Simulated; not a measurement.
**BaTiO3: a changed input and its effect**

System: BaTiO3 (P4mm, 10 atoms in the cell).
Method of run A: DFT, PBE, plane waves, PAW, no spin polarisation.

The structure derives from an entry of the Crystallography Open Database. Text and figures count atoms from 1; the logs count them from 0 in places.

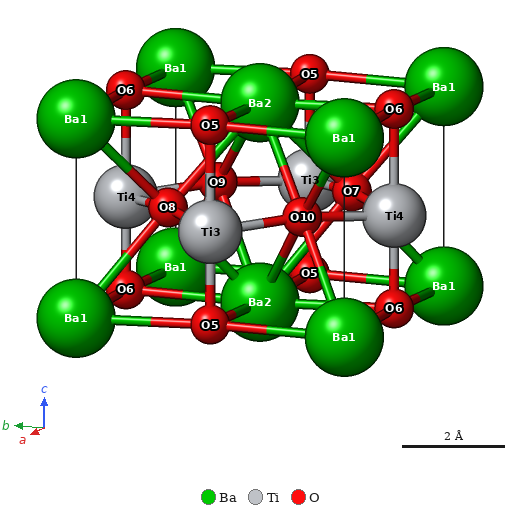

**Figure 1.** The structure as given in the input (ball-and-stick view of the cell of the calculation, seen slightly off an axis; atoms are numbered from 1 in the order of the input).

### Input file, run A
```yaml
crystal:
  lattice:
    - [3.97075596, 3.97075596, 0.0]
    - [3.97075596, -3.97075596, 0.0]
    - [0.0, 0.0, 3.98773137]
  atoms:
    - { symbol: Ba, position: [0.0, 0.0, 0.0] }
    - { symbol: Ba, position: [0.5, 0.5, 0.0] }
    - { symbol: Ti, position: [0.0, 0.5, 0.482] }
    - { symbol: Ti, position: [0.5, 0.0, 0.482] }
    - { symbol: O, position: [0.0, 0.5, 0.016] }
    - { symbol: O, position: [0.5, 0.0, 0.016] }
    - { symbol: O, position: [0.25, 0.25, 0.515] }
    - { symbol: O, position: [0.75, 0.75, 0.515] }
    - { symbol: O, position: [0.25, 0.75, 0.515] }
    - { symbol: O, position: [0.75, 0.25, 0.515] }
  symmetry: { tolerance: 0.0003 }
kpoints:
  mp_grid: { grid: [3, 3, 5], shift: [0.5, 0.5, 0.5] }
magnetization:
  spin_polarized: false
scf:
  occupations: { method: cold, width: 0.1275 }
  initial_density: { chi_scale: 0.3 }
hamiltonian:
  pseudopotentials: { kind: paw }
  xc: pbe
basis:
  ecutwfc: 420
  ecutrho_ratio: 8
output:
  forces: true
  stress: true
  eigenvalues: true
  write_density: true
  write_potential: true
  elf: true
  volumetric_format: npy
```

Launched with:
```bash
dft run input.yaml --threads 1 --pin off --max-ram 2560MiB --backend cpu --events-out ev --progress --plain --runs-dir out
```

Hardware: 1 thread of Arm Neoverse V2, 128 GiB of memory available, shared host.

### Output, shortened to warnings, some set-up lines, iterations and results (run A)
```
Basis set: ecut = 420 eV, 2465 PW (Γ), exchange–correlation on 108×108×80 points (8 copies of the dense FFT grid, shifted against one another)
Symmetry: 16 space group operations
k-points: 9 of 45 (time reversal used)
Initial density: superposition of atomic densities (chi_scale 0.3, normalization cell, long waves kept (reshape's long-wave potential 0.00 eV rms))
[...]
SCF iter   1: F=—  HF=-20409.967851 eV  |F-HF|=—  |Δ(HF+E_count)|=         —  Δρ=7.09e-1  dr2=7.52e2  ethr=3.10e-3  ⟨swp⟩=16.3  Hψ=3228  notcnv=0
SCF iter   2: F=—  HF=-20321.764091 eV  |F-HF|=—  |Δ(HF+E_count)|=    8.82e1  S|Δr|=    0.00e0  Δρ=8.41e-2  dr2=6.89e0  ethr=3.10e-3  ⟨swp⟩=11.0  Hψ=3063  notcnv=0  defer=18
SCF iter   3: F=—  HF=-20320.114004 eV  |F-HF|=—  |Δ(HF+E_count)|=    1.65e0  S|Δr|=    0.00e0  Δρ=4.13e-2  dr2=2.53e0  ethr=3.10e-3  ⟨swp⟩=3.6  Hψ=864  notcnv=0  defer=21
SCF iter   4: F=—  HF=-20319.108960 eV  |F-HF|=—  |Δ(HF+E_count)|=    1.01e0  S|Δr|=    0.00e0  Δρ=8.64e-3  dr2=1.16e-1  ethr=3.10e-3  ⟨swp⟩=5.4  Hψ=1046  notcnv=0  defer=21
SCF iter   5: F=—  HF=-20319.083109 eV  |F-HF|=—  |Δ(HF+E_count)|=   2.59e-2  S|Δr|=    0.00e0  Δρ=3.96e-3  dr2=2.09e-2  ethr=1.45e-4  ⟨swp⟩=2.0  Hψ=833  notcnv=0  defer=21
SCF iter   6: F=—  HF=-20319.082479 eV  |F-HF|=—  |Δ(HF+E_count)|=   6.30e-4  S|Δr|=    0.00e0  Δρ=1.03e-3  dr2=1.47e-3  ethr=2.61e-5  ⟨swp⟩=2.0  Hψ=684  notcnv=0  defer=21
SCF iter   7: F=—  HF=-20319.082361 eV  |F-HF|=—  |Δ(HF+E_count)|=   1.18e-4  S|Δr|=    0.00e0  Δρ=2.49e-4  dr2=8.38e-5  ethr=1.84e-6  ⟨swp⟩=2.6  Hψ=822  notcnv=0  defer=21
SCF iter   8: F=—  HF=-20319.082394 eV  |F-HF|=—  |Δ(HF+E_count)|=   3.34e-5  S|Δr|=    0.00e0  Δρ=8.61e-5  dr2=1.15e-5  ethr=1.05e-7  ⟨swp⟩=2.3  Hψ=694  notcnv=0  defer=21
SCF iter   9: F=—  HF=-20319.082392 eV  |F-HF|=—  |Δ(HF+E_count)|=   2.02e-6  S|Δr|=    0.00e0  Δρ=2.08e-5  dr2=7.21e-7  ethr=1.43e-8  ⟨swp⟩=2.1  Hψ=660  notcnv=0  defer=21
SCF iter  10: F=-20319.082392 eV  HF=-20319.082392 eV  |F-HF|=3.66e-9  |Δ(HF+E_count)|=   1.05e-7  S|Δr|=    0.00e0  Δρ=2.15e-6  dr2=5.30e-9  ethr=1.25e-10  ⟨swp⟩=25.6  …
SCF 1 converged in 10 iterations: F = -20319.082392 eV  dr2 = 5.30e-9
SCF converged after 10 iterations
Stability not checked: this state was not tested for a lower state beside it, because cold or Methfessel-Paxton smearing, or corrected tetrahedra, fill the levels in a way that the test cannot read (fill_not_monotonic; see scf.lower_state_search)
Free energy (F): -20319.082392 eV
Harris-Foulkes:  -20319.082392 eV  (|F-HF|=3.66e-9)
Internal energy: -20319.082392 eV  (E = F + TS)
E sigma→0 (E₀):  -20319.082392 eV
Fermi energy:    11.830661 eV
Step filling:    the computed levels leave a gap of 2.4788 eV = 19.4 smearing widths at the electron count; against every level under it full and every level over it empty, smearing changes F+E_penalty+E_count by +6.13e-44 meV and its σ→0 estimate by -5.53e-41 meV
--- Per-component energies (eV) ---
  E_band       = -256.320767
  E_kinetic    = 1945.915339
  E_local      = -4153.045111  (includes V_loc(G=0)·N_el)
  E_nonlocal   = 407.629105
  E_hartree    = 1628.319777
  E_xc         = -984.551722
  E_vxc        = -1094.488361  (∫ρ·V_xc dr)
  E_paw        = -13489.928405  (= ΣΔE_a)
  E_vpaw       = -618.974478  (= ΣTr[D̂ρ^β])
  E_aug_tail   = 0.000847  (compensation charges beyond the density's cutoff)
  E_ewald      = -5673.422223
  E_smearing   = 0.000000  (= −TS)
  E_closure    = -0.000000  (closes the sum)
  Σ components = -20319.082392   (vs F -20319.082392, Δ=0.00e0)
--- Forces (eV/Å), atoms counted from 1 ---
  atom   1  Ba    -0.00000000    -0.00000000    -0.08129446
  atom   2  Ba    -0.00000000    -0.00000000    -0.08129446
  atom   3  Ti     0.00000000    -0.00000000     0.17248649
  atom   4  Ti     0.00000000    -0.00000000     0.17248649
  atom   5  O      0.00000000     0.00000000     0.17810595
  atom   6  O      0.00000000     0.00000000     0.17810595
  atom   7  O     -0.00000000     0.00000000    -0.13465371
  atom   8  O     -0.00000000     0.00000000    -0.13465371
  atom   9  O     -0.00000000     0.00000000    -0.13465371
  atom  10  O     -0.00000000     0.00000000    -0.13465371
  max |Σ_I F_I| component: 1.89e-5 eV/Å
--- Stress (GPa, compression-positive) ---
        6.060574      -0.000000       0.000000
       -0.000000       6.060574      -0.000000
        0.000000      -0.000000       7.833261
  P = ⅓ Tr σ = 6.6515 GPa (66.515 kbar)
```

The input of run B differs as follows (lines with − go, lines with + come):
```diff
-  mp_grid: { grid: [3, 3, 5], shift: [0.5, 0.5, 0.5] }
+  mp_grid: { grid: [3, 3, 5], shift: [0, 0, 0] }
-  initial_density: { chi_scale: 0.3 }
-  ecutrho_ratio: 8
```

Predict how the results change.

The free energy of run B is 1.7 meV per atom higher, the joint effect of these numerical settings, which can't be told apart here. The gap on the mesh goes from 2.48 to 1.89 eV. The SCF takes 6 iterations against 10. On the same kind of shared host run B took about 0.59 times as long. The two runs start from different initial densities, which also moves the count.

### Output, shortened to warnings, some set-up lines, iterations and results (run B)
```
Basis set: ecut = 420 eV, 2465 PW (Γ), exchange–correlation on 80×80×54 points (8 copies of the dense FFT grid, shifted against one another)
Symmetry: 16 space group operations
k-points: 9 of 45 (time reversal used)
Initial density: superposition of atomic densities (neutral atoms: chi_scale 0, normalization atom), corrected by the library's trained network
[...]
SCF iter   1: F=—  HF=-20319.066138 eV  |F-HF|=—  |Δ(HF+E_count)|=         —  Δρ=1.57e-3  dr2=1.81e-3  ethr=1.77e-3  ⟨swp⟩=6.2  Hψ=1876  notcnv=0
SCF iter   2: F=—  HF=-20319.065602 eV  |F-HF|=—  |Δ(HF+E_count)|=   5.36e-4  S|Δr|=    0.00e0  Δρ=7.85e-4  dr2=3.76e-4  ethr=2.26e-6  ⟨swp⟩=2.0  Hψ=866  notcnv=0  defer=1
SCF iter   3: F=—  HF=-20319.065913 eV  |F-HF|=—  |Δ(HF+E_count)|=   3.11e-4  S|Δr|=    0.00e0  Δρ=1.45e-4  dr2=3.95e-5  ethr=4.70e-7  ⟨swp⟩=2.9  Hψ=755  notcnv=0  defer=1
SCF iter   4: F=—  HF=-20319.065105 eV  |F-HF|=—  |Δ(HF+E_count)|=   8.07e-4  S|Δr|=    0.00e0  Δρ=6.66e-5  dr2=8.42e-6  ethr=4.93e-8  ⟨swp⟩=2.0  Hψ=764  notcnv=0  defer=1
SCF iter   5: F=—  HF=-20319.065104 eV  |F-HF|=—  |Δ(HF+E_count)|=   1.02e-6  S|Δr|=    0.00e0  Δρ=2.04e-5  dr2=5.13e-7  ethr=1.05e-8  ⟨swp⟩=2.2  Hψ=630  notcnv=0  defer=1
SCF iter   6: F=-20319.065104 eV  HF=-20319.065104 eV  |F-HF|=2.12e-9  |Δ(HF+E_count)|=   4.73e-8  S|Δr|=    0.00e0  Δρ=5.16e-6  dr2=1.96e-8  ethr=1.25e-10  ⟨swp⟩=13.7  …
SCF 1 converged in 6 iterations: F = -20319.065104 eV  dr2 = 1.96e-8
SCF converged after 6 iterations
Stability not checked: this state was not tested for a lower state beside it, because cold or Methfessel-Paxton smearing, or corrected tetrahedra, fill the levels in a way that the test cannot read (fill_not_monotonic; see scf.lower_state_search)
Free energy (F): -20319.065104 eV
Harris-Foulkes:  -20319.065104 eV  (|F-HF|=2.12e-9)
Internal energy: -20319.065104 eV  (E = F + TS)
E sigma→0 (E₀):  -20319.065104 eV
Fermi energy:    11.667879 eV
Step filling:    the computed levels leave a gap of 1.8868 eV = 14.8 smearing widths at the electron count; against every level under it full and every level over it empty, smearing changes F+E_penalty+E_count by -2.91e-27 meV and its σ→0 estimate by -2.60e-24 meV
--- Per-component energies (eV) ---
  E_band       = -256.273091
  E_kinetic    = 1945.976278
  E_local      = -4153.098242  (includes V_loc(G=0)·N_el)
  E_nonlocal   = 407.615275
  E_hartree    = 1628.342056
  E_xc         = -984.560363
  E_vxc        = -1094.498244  (∫ρ·V_xc dr)
  E_paw        = -13489.932807  (= ΣΔE_a)
  E_vpaw       = -618.971843  (= ΣTr[D̂ρ^β])
  E_aug_tail   = 0.014920  (compensation charges beyond the density's cutoff)
  E_ewald      = -5673.422223
  E_smearing   = 0.000000  (= −TS)
  E_closure    = -0.000000  (closes the sum)
  Σ components = -20319.065104   (vs F -20319.065104, Δ=0.00e0)
--- Forces (eV/Å), atoms counted from 1 ---
  atom   1  Ba    -0.00000000    -0.00000000    -0.08523833
  atom   2  Ba    -0.00000000    -0.00000000    -0.08523833
  atom   3  Ti     0.00000000    -0.00000000     0.16286089
  atom   4  Ti     0.00000000    -0.00000000     0.16286089
  atom   5  O      0.00000000     0.00000000     0.18760782
  atom   6  O      0.00000000     0.00000000     0.18760782
  atom   7  O     -0.00000000    -0.00000000    -0.13260777
  atom   8  O     -0.00000000    -0.00000000    -0.13260777
  atom   9  O     -0.00000000    -0.00000000    -0.13260777
  atom  10  O     -0.00000000    -0.00000000    -0.13260777
  max |Σ_I F_I| component: 2.97e-5 eV/Å
--- Stress (GPa, compression-positive) ---
        6.146098      -0.000000       0.000000
       -0.000000       6.146098      -0.000000
        0.000000      -0.000000       7.788357
  P = ⅓ Tr σ = 6.6935 GPa (66.935 kbar)
```

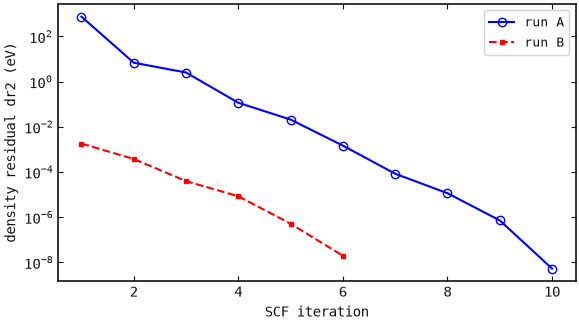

**Figure 2.** Convergence of the two runs: density residual dr2 against the SCF iteration. Run A takes 10 iterations in all, and run B takes 6.

### The two runs side by side

```csv
quantity,run A,run B
outcome,converged,converged
free energy per atom (eV),−2031.9082,−2031.9065
gap on the mesh (eV),2.48,1.89
pressure (GPa),6.65,6.69
largest force (eV/Å),0.178,0.188
SCF iterations,10,6
irreducible k-points,9,9
plane waves at Γ,2465,2465
wall time (shared host),14 s,8.6 s
```

For both runs: The cell is under a pressure of 6.7 GPa at this level, so it is not at its equilibrium volume.
